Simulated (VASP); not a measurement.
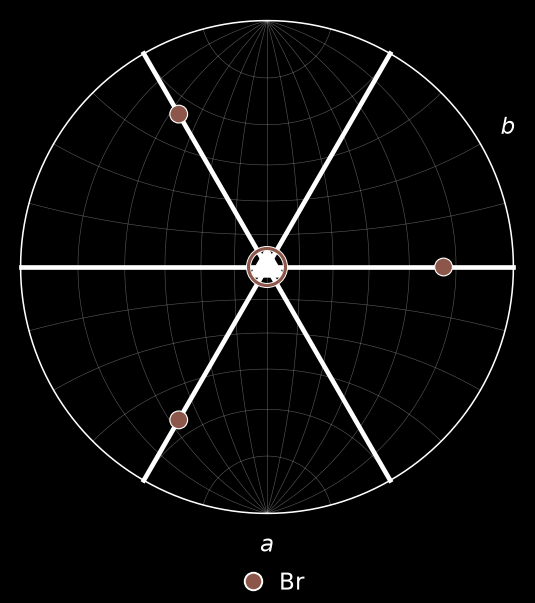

Crystal: LiBr, a cell listed in the Materials Project, as set up for an electronic-structure calculation. Directions from one lithium atom at (1/3, 2/3, 0.377) to its bonded neighbours, in stereographic projection down c (filled: above the plane of the page or in it, open: below). Geometry calculated from the standardised cell; symmetry tolerance 0.002 Å.

Neighbours are counted up to 3.03 Å for Br. The symmetry elements of the site are drawn in: heavy lines are mirror planes (a heavy rim: a mirror in the plane of the page); lens, triangle, square and hexagon are 2-, 3-, 4- and 6-fold axes, a lens in an open square is −4, a triangle in an open hexagon −6; thin dashed diameters join the ends of axes that lie in the page; a small open circle marks inversion.

```
CELL_PARAMETERS angstrom
4.13987 0.00000 0.00000
-2.06994 3.58523 0.00000
0.00000 0.00000 6.69329
ATOMIC_POSITIONS crystal
Br 0.33333 0.66667 0.99812
Br 0.66667 0.33333 0.49812
Li 0.33333 0.66667 0.37688
Li 0.66667 0.33333 0.87688
```

Question: How many neighbours are there, and at what angles?

Answer: 4: 3 Br at 2.52 Å, 1 Br at 2.54 Å. Angles between bonds: 109° (3×), 110° (3×).

Question: What is the site's symmetry in the crystal?

Answer: Point group 3m (C3v), order 6: one threefold axis, three mirror planes. In P6_3mc, No. 186 this is Wyckoff position 2b.

Cost: the PBE single point behind this (4 atoms in its input) took 48 s on one MPI rank of Intel Xeon Platinum 8488C (Sapphire Rapids). The command was `mpirun -np 1 vasp_std > vasp.out`. The host was shared with other jobs.
